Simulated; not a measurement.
```
CELL_PARAMETERS angstrom
-4.80860 -2.77625 4.37491
4.80860 -2.77625 4.37491
0.00000 5.55249 4.37491
ATOMIC_POSITIONS crystal
Y 0.12486 0.12486 0.12486
Al 0.64697 0.64526 0.14808
Al 0.64526 0.14808 0.64697
Al 0.14808 0.64697 0.64526
Al 0.34942 0.34942 0.34942
Al 0.84630 0.84548 0.35913
Al 0.84548 0.35913 0.84630
Al 0.35913 0.84630 0.84548
Al 0.64947 0.64947 0.64947
Al 0.15309 0.14722 0.64189
Al 0.14722 0.64189 0.15309
Al 0.64189 0.15309 0.14722
Al 0.85277 0.85277 0.85277
Al 0.35648 0.35661 0.84479
Al 0.35661 0.84479 0.35648
Al 0.84479 0.35648 0.35661
O 0.40535 0.59984 0.74903
O 0.90960 0.09874 0.75748
O 0.89778 0.59472 0.25088
O 0.41161 0.09159 0.26014
O 0.40734 0.25632 0.58879
O 0.90299 0.74645 0.60243
O 0.86754 0.27838 0.09459
O 0.40533 0.75771 0.09753
O 0.59984 0.74903 0.40535
O 0.09159 0.26014 0.41161
O 0.09874 0.75748 0.90960
O 0.59472 0.25088 0.89778
O 0.74903 0.40535 0.59984
O 0.25088 0.89778 0.59472
O 0.26014 0.41161 0.09159
O 0.75748 0.90960 0.09874
O 0.25632 0.58879 0.40734
O 0.75771 0.09753 0.40533
O 0.74645 0.60243 0.90299
O 0.27838 0.09459 0.86754
O 0.58879 0.40734 0.25632
O 0.09459 0.86754 0.27838
O 0.09753 0.40533 0.75771
O 0.60243 0.90299 0.74645
```

Computed with DFT PBE, scalar-relativistic, plane waves, PAW.

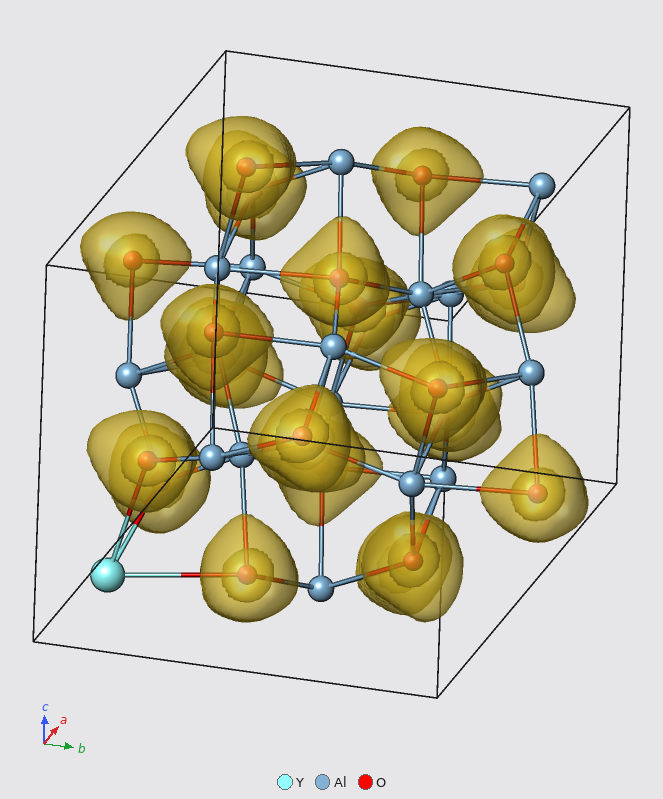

YAl15O24 (cell with a defect). Isosurface of the electron localisation function at 0.75 (yellow), seen at an oblique angle. Core shells and regions of very low density are left out. Sticks mark near contacts.

Q: Describe the localisation domains.

A: At this value the surface marks out 24 regions on O in which the atom's valence shell and bonds are merged, counted in one cell of 40 atoms. Regions shared between cells count once. Profiles from the grid: Al–O (1.82 Å): the ELF peaks at about 0.85 in the valence shell of O, 0.7 Å from its nucleus, and is about 0.80 at the midpoint. Y–O (2.06 Å): the ELF peaks at about 0.85 in the valence shell of O, 0.6 Å from its nucleus, and drops to about 0.20 between the two atoms; an ionic contact with no shared pair.

Q: Does the calculation give a band gap?

A: It is gapped, with a Kohn–Sham gap of 6.7 eV on the k-point mesh, an upper bound to the gap of this method.

Time and hardware: the PBE relaxation behind this (40 atoms in its input) needed 17 s (wall time) on 8 threads of Arm Neoverse V1, with a peak memory of 0.82 GiB. The command was `dft run input.yaml --threads 8 --pin off --max-ram 16384MiB --backend cpu --events-out ev --progress --plain --runs-dir out`. The host was shared, so the time is rough. The program was a development build.
